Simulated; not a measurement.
Consider GaAs (interface cell).

The calculation's input:

```
crystal:
  lattice:
    - [4.0626003932, 0.0, 0.0]
    - [-2.0313001966, 3.5183151459, 0.0]
    - [0.0, 0.0, 39.8051919685]
  atoms:
    - { symbol: As, position: [0.6666666667, 0.3333333333, 0.0521666667] }
    - { symbol: Ga, position: [0.3333333333, 0.6666666667, 0.0313333333] }
    - { symbol: Ga, position: [0.6666666667, 0.3333333333, 0.1146666667] }
    - { symbol: As, position: [1.0, 1.0, 0.1355] }
    - { symbol: Ga, position: [1.0, 1.0, 0.198] }
    - { symbol: As, position: [0.6666666667, 0.3333333333, 0.3021666667] }
    - { symbol: As, position: [0.3333333333, 0.6666666667, 0.2188333333] }
    - { symbol: Ga, position: [0.3333333333, 0.6666666667, 0.2813333333] }
    - { symbol: Ga, position: [0.6666666667, 0.3333333333, 0.3646666667] }
    - { symbol: As, position: [1.0, 1.0, 0.3855] }
    - { symbol: Ga, position: [1.0, 1.0, 0.448] }
    - { symbol: As, position: [0.3333333333, 0.6666666667, 0.4688333333] }
    - { symbol: Ga, position: [0.6666666667, 0.3333333333, 0.9478333333] }
    - { symbol: As, position: [0.3333333333, 0.6666666667, 0.9686666667] }
    - { symbol: As, position: [0.6666666667, 0.3333333333, 0.8853333333] }
    - { symbol: Ga, position: [1.0, 1.0, 0.8645] }
    - { symbol: As, position: [1.0, 1.0, 0.802] }
    - { symbol: Ga, position: [0.6666666667, 0.3333333333, 0.6978333333] }
    - { symbol: Ga, position: [0.3333333333, 0.6666666667, 0.7811666667] }
    - { symbol: As, position: [0.3333333333, 0.6666666667, 0.7186666667] }
    - { symbol: As, position: [0.6666666667, 0.3333333333, 0.6353333333] }
    - { symbol: Ga, position: [1.0, 1.0, 0.6145] }
    - { symbol: As, position: [1.0, 1.0, 0.552] }
    - { symbol: Ga, position: [0.3333333333, 0.6666666667, 0.5311666667] }
basis:
  ecutwfc: 420
kpoints:
  mp_grid: { grid: [12, 12, 1] }
hamiltonian:
  xc: pbe
scf:
  occupations: { method: gaussian, width: 0.05 }
output:
  forces: true
  stress: true
  eigenvalues: true
  populations: true
  write_density: true
  write_potential: true
  elf: true
  volumetric_format: npy
relax:
  adjacent_minimum: "off"
  f_tol: 0.02
  max_steps: 60
  cell: { fix: [a, b, alpha, beta, gamma], stress_tol: 0.1 }
```

Run with:

```sh
dft run input.yaml --threads 2 --pin off --max-ram 5120MiB --backend cpu --events-out ev --progress --plain --runs-dir out
```

The fields are those of the relaxed geometry.

The calculation used DFT PBE, scalar-relativistic, plane waves, PAW.

> What can the converged valence pseudo-density and electron localisation function tell about the bonding?

Ga–As (2.50 Å): ρ is about 0.47 e/Å³ halfway; the ELF peaks at about 0.80 between the atoms; localised, covalent bonding.

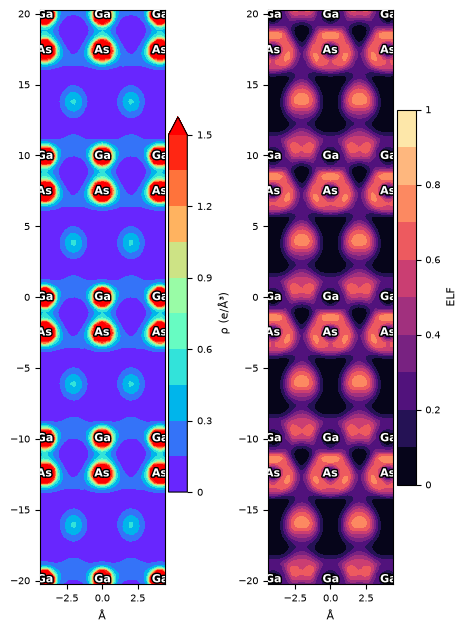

Computed valence pseudo-density and electron localisation function on the (100) plane of the calculation cell, in this order. 

In a PAW calculation such maps are meaningful between the atoms, not at the nuclei.
